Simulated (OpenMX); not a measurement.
**Energy of YHSe along an even scaling of the cell**

System: YHSe (3 atoms in the cell).
Method: Kohn-Sham DFT of a periodic cell, PBE, OpenMX 2013 PBE set, no spin polarisation (OpenMX 3.8.5).

The 7 runs differ only in the geometry, by an even scaling of the cell at fixed fractional positions. The structure derives from a Materials Project entry.

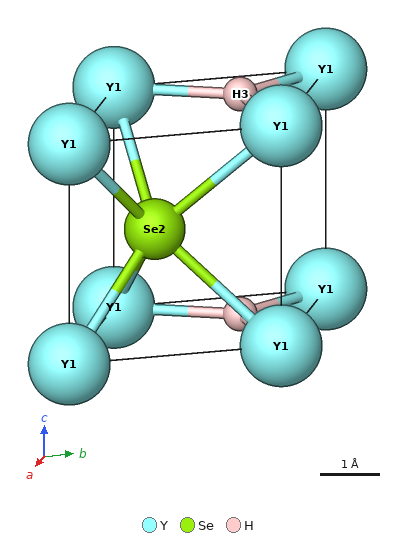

Figure 1. The structure of run 4 (ball-and-stick view of the cell of the calculation, seen slightly off an axis; atoms are numbered from 1 in the order of the input).

**Input of run 4**
```
System.CurrrentDirectory             ./
System.Name                          YHSe
DATA.PATH                            ./DFT_DATA13
level.of.stdout                      1
level.of.fileout                     0
Species.Number                       3
<Definition.of.Atomic.Species
  Y   Y8.0-s3p2d2            Y_PBE13
  Se  Se7.0-s3p2d2           Se_PBE13
  H   H6.0-s2p1              H_PBE13
Definition.of.Atomic.Species>

Atoms.Number                         3
Atoms.SpeciesAndCoordinates.Unit     FRAC
<Atoms.SpeciesAndCoordinates
    1  Y     0.0000000000    0.0000000000    0.0000000000   5.500  5.500
    2  Se    0.6666666667    0.3333333333    0.5000000000   3.000  3.000
    3  H     0.3333333333    0.6666666667    0.0000000000   0.500  0.500
Atoms.SpeciesAndCoordinates>

Atoms.UnitVectors.Unit               Ang
<Atoms.UnitVectors
     3.8409313358    0.0000000000    0.0000000000
    -1.9204656679    3.3263441110    0.0000000000
     0.0000000000    0.0000000000    3.9155495600
Atoms.UnitVectors>

scf.XcType                           GGA-PBE
scf.SpinPolarization                 off
scf.ElectronicTemperature            580.226
scf.energycutoff                     400.0
scf.maxIter                          100
scf.EigenvalueSolver                 band
scf.Kgrid                            9 9 7
scf.Mixing.Type                      rmm-diisk
scf.Init.Mixing.Weight               0.05
scf.Min.Mixing.Weight                0.001
scf.Max.Mixing.Weight                0.3
scf.Mixing.History                   25
scf.Mixing.StartPulay                8
scf.criterion                        1.0e-8
scf.stress.tensor                    on
MD.Type                              nomd
```

Command:
```bash
openmx YHSe.dat -nt 1 > YHSe.std
```

Lattice vectors (Å) and fractional positions of run 4:
```
   3.840931    0.000000    0.000000
  -1.920466    3.326344    0.000000
   0.000000    0.000000    3.915550
Y   0.000000  0.000000  0.000000
Se  0.666667  0.333333  0.500000
H   0.333333  0.666667  0.000000
```

Run 2 has the same physical settings and fractional positions; its lattice vectors (Å) are:
```
   3.789020    0.000000    0.000000
  -1.894510    3.281388    0.000000
   0.000000    0.000000    3.862630
```

**Results, with one run withheld**

```csv
run,volume per atom (Å³),"free energy per atom, from the lowest run given (meV)",gap on the mesh (eV)
1,15.675,21.70,1.56
2,16.008,?,?
3,16.342,3.16,1.56
4,16.675,0.00,1.55
5,17.009,0.41,1.55
6,17.342,4.06,1.55
7,17.676,10.57,1.54
```

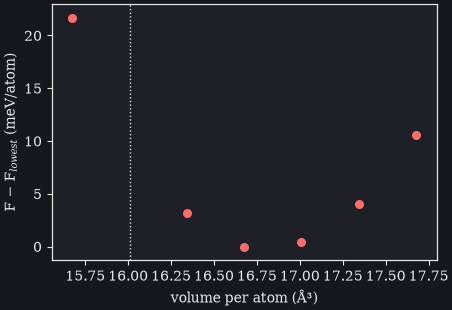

Figure 2. Free energy per atom of the runs given; the dotted line marks run 2.

Fit the runs given and predict run 2.

A cubic polynomial in V^(−2/3) (the Birch–Murnaghan form), fitted to the 6 runs given, misses them by at most 0.02 meV per atom. With x = V^(−2/3) − 0.15266 Å⁻², it reads F = −0.21666 + 177.28 x + 4.2047e+05 x² + 2.2312e+05 x³ (meV per atom). At run 2 it gives 10.25 meV per atom, and the run itself gives 10.24. The fit has its minimum at 16.800 Å³ per atom, where V d²F/dV² gives 82.8 GPa. Cell shape and fractional positions are held, so this is the stiffness under even scaling; the relaxed bulk modulus wasn't computed.

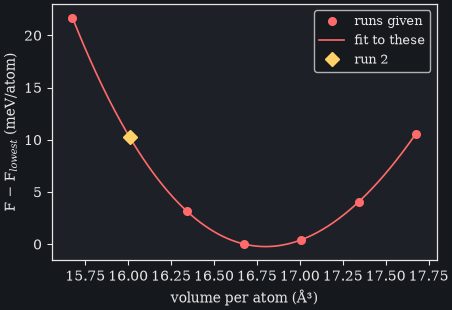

Figure 3. The fit and the withheld run.

**Some lines of the output (run 2)**
```
[...]
  Cell_Volume =    324.088920397641 (Bohr^3)
        Total energy (Hartree) at MD = 1
   kloop=0
   kloop=1
   kloop=283
```

Notes: With a small basis of atomic orbitals these values can differ much from converged plane-wave results.

Cost: 7 timed runs behind this (PBE single point; inputs of 3 atoms) needed 1.7 to 2 min of wall time each (median 1.8 min), on one thread of Arm Neoverse V1. The hosts were shared with other jobs.
